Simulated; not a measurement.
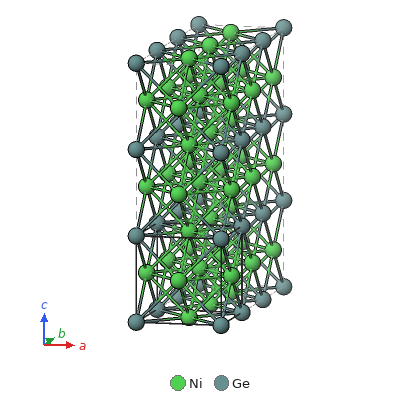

Ni3Ge, space group Pm-3m (No. 221), a = 3.578 Å, b = 3.578 Å, c = 3.578 Å, α = 90.00°, β = 90.00°, γ = 90.00°. Source: the geometry relaxed with DFT PBE, scalar-relativistic, plane waves, PAW. Forms under 0.4 % of the area are left out.

> Which faces does the BFDH rule predict for this crystal?

The forms computed, by share of the surface:

| form | faces | d (Å) | share of area (%) |
| --- | --- | --- | --- |
| {100} | 6 | 3.578 | 100.0 |

The crystal is roughly equant (blocky). Widths along a, b and c stand as 1.00 : 1.00 : 1.00.

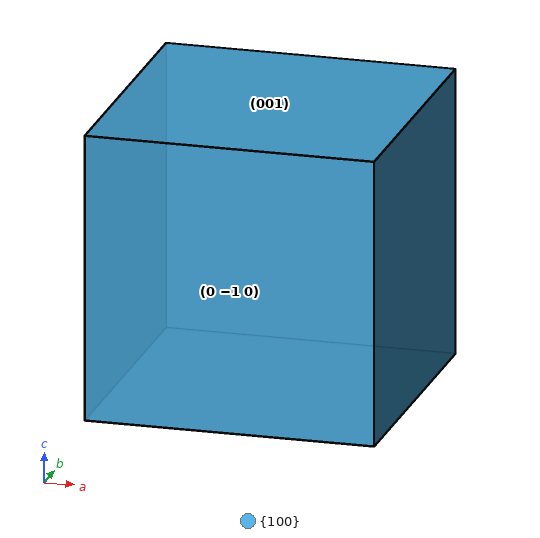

The computed shape, faces indexed. The rule is geometric and ignores bonding and growth conditions.

A run of the PBE cell relaxation behind this (4 atoms in its input) took 36 s of wall time on one thread of Arm Neoverse V1. The host was shared, so the time is rough. The program was a development build.
